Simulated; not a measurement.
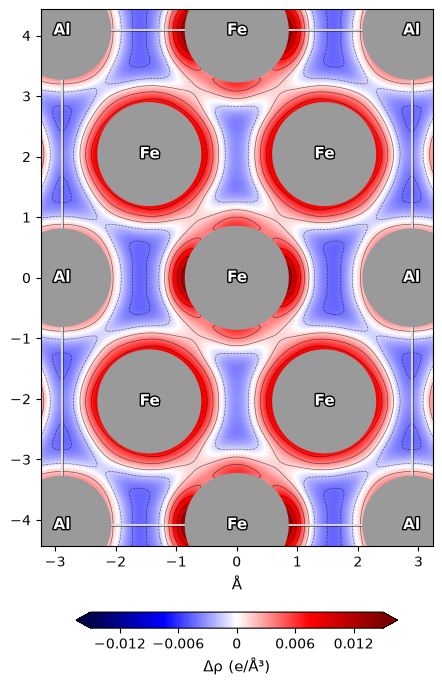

AlFe$_{3}$: difference of two self-consistent densities at the same geometry, ρ(LDA) − ρ(PBE), on the (110) plane of the conventional cell. Grey discs cover the cores, where the PAW densities can't be compared. Cores are masked to 0.8 Å (Al) and 0.9 Å (Fe).

Space group Fm-3m; spin-polarised. The cell comes from a database of computed structures, not from a measurement.

Both runs: unnamed code, scalar-relativistic, plane waves and PAW, same cutoff, k-points and PAW files (made with PBE).

How does the change of level move the electrons?

Against PBE, and outside the masked cores, the largest gain lies at the edge of the masked core of Fe, and the largest loss, 0.004 e/Å³, lies 1.4 Å from an aluminium nucleus and 1.7 Å from an iron one.
- Bader charges are Al +1.47 and Fe −0.71 to −0.05 e with PBE and Al +1.38 and Fe −0.65 to −0.07 e with LDA. Among metals such charges hang on how the charge between the atoms is shared out.
- At this volume the pressure is −3 GPa with PBE and −17 GPa with LDA.
- The integrated |spin density| goes from 6.6 to 6.3 μB in the cell of the calculation, and part of the map comes from this change.

Run times: 36 s (LDA) and 43 s (base cell), on 2 threads of Arm Neoverse N1, on a shared host.
